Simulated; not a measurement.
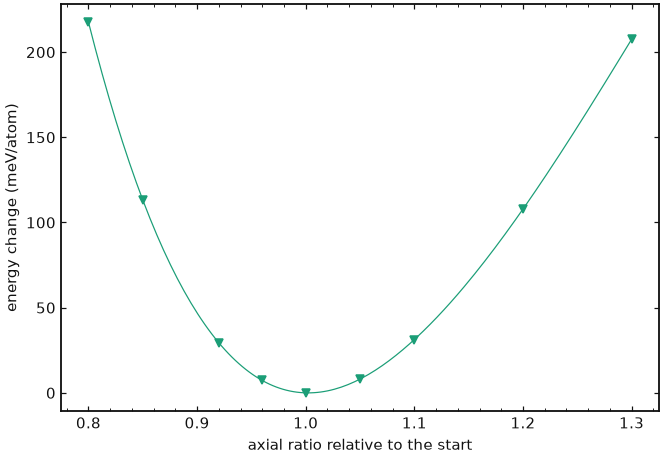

The figure shows the energy change against relative axial ratio for BaGa₂H₂, space group P-3m1 (No. 164).

Cell as given: a = 4.529 Å, b = 4.529 Å, c = 4.899 Å, α = 90.00°, β = 90.00°, γ = 120.00°; 5 atoms.

Computed with an electronic-structure code: deformation of a crystal at fixed volume, lengths along the axis scaled against those across it, fractional coordinates fixed, by plane-wave density functional theory with PAW datasets, free energies less that of the undisturbed cell; scalar-relativistic. Level: PBEsol, no spin polarisation.

wave cutoff 420 eV; k mesh 12×12×12; occupations Gaussian; smearing width 0.15 eV; k shift (0, 0, 0) (mesh steps); start as given; path axial; axis direction (0, 0, 1) (Cartesian unit vector).

Tabulate the plotted points.

```csv
axial ratio relative to the start,energy change (meV/atom)
0.80,218
0.85,113
0.92,29
0.96,7
1.00,0
1.05,8
1.10,31
1.20,108
1.30,208
```

Keep in mind: reference crystal is not relaxed; the atomic fractions, and in a volume scan the shape, are frozen while scaling, which makes layered, chain and framework solids too stiff.

Time and hardware: 9 of the runs behind this (PBEsol single point; inputs of 5 atoms) took 23 to 36 s of wall time each (median 27 s), on one thread of Arm Neoverse V1. Launch command: `dft run input.yaml --threads 1 --pin off --max-ram 2560MiB --backend cpu --events-out ev --progress --plain --runs-dir out`. The hosts were shared, and the program was a development build.
